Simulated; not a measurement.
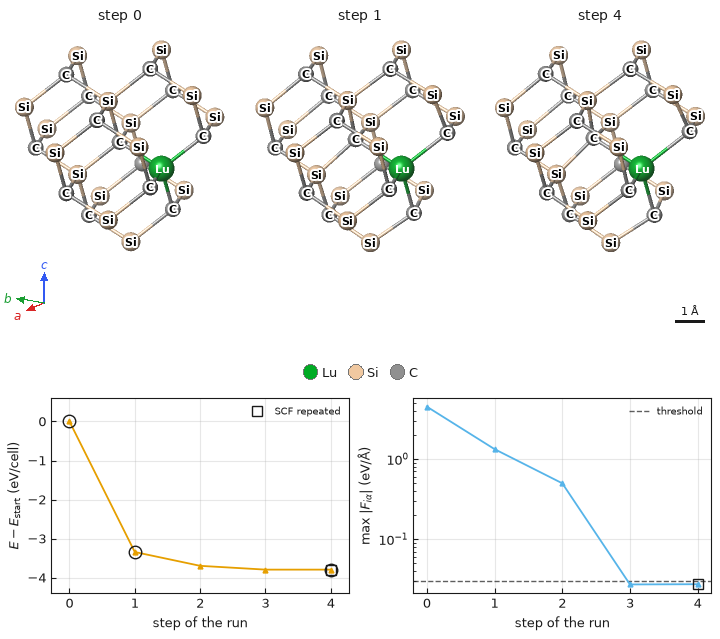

Frames of a relaxation of a defect cell of composition LuSi15C16, marked on the history of the run. A ball-and-stick model of the atoms within 4.2 Å of the atom that moves most (axes of the conventional cell (2 times the calculation's cell) (origin shifted)), seen from a free direction. Lengths and directions refer to the drawn axes.

Method: DFT PBEsol, scalar-relativistic, plane waves, PAW. Settings: plane-wave cutoff 420 eV; k-point mesh 2 × 2 × 2; occupations gaussian; smearing width 0.02 eV; mesh shifted by (0.5, 0.5, 0.5); collinear spin; atoms relaxed in a fixed cell; force threshold 0.03 eV/Å; at most 40 steps.

Describe the path.

The largest moves, 0.27 Å, are those of C atoms. By element the largest moves are C 0.27 Å, Si 0.04 Å. Lu stays in place. The cell doesn't change. Some distances before and after: C–Lu 1.887 → 2.159 Å, C–Si 1.887 → 1.835 Å, C–Si 1.887 → 1.863 Å, C–Si 1.887 → 1.891 Å. Among the angles between lasting bonds that change: Lu–C–Si 109.5° → 102.4°, C–Si–C 109.5° → 102.4°, Si–C–Si 109.5° → 115.5°. After 3 accepted moves (4 points after the start) the energy has fallen by 3.794 eV per cell of the calculation. Largest force component: 4.5 eV/Å at the start, 0.028 eV/Å at the end. 1 step only repeated the SCF at the same geometry. The run took 19 s on 8 threads of Arm Neoverse V2, with other jobs on the host, peak memory 1 GiB. From step 0 to 1: C atoms move most (0.18 Å), energy −3.343 eV per cell of the calculation. From step 1 to 4: C atoms move most (0.09 Å), energy −0.451 eV per cell of the calculation.

Limits of the set-up: the k-point mesh is coarse for a cell with partly filled bands; the periodic images lie only 7.5 Å apart, so the values are limited by the cell's size.
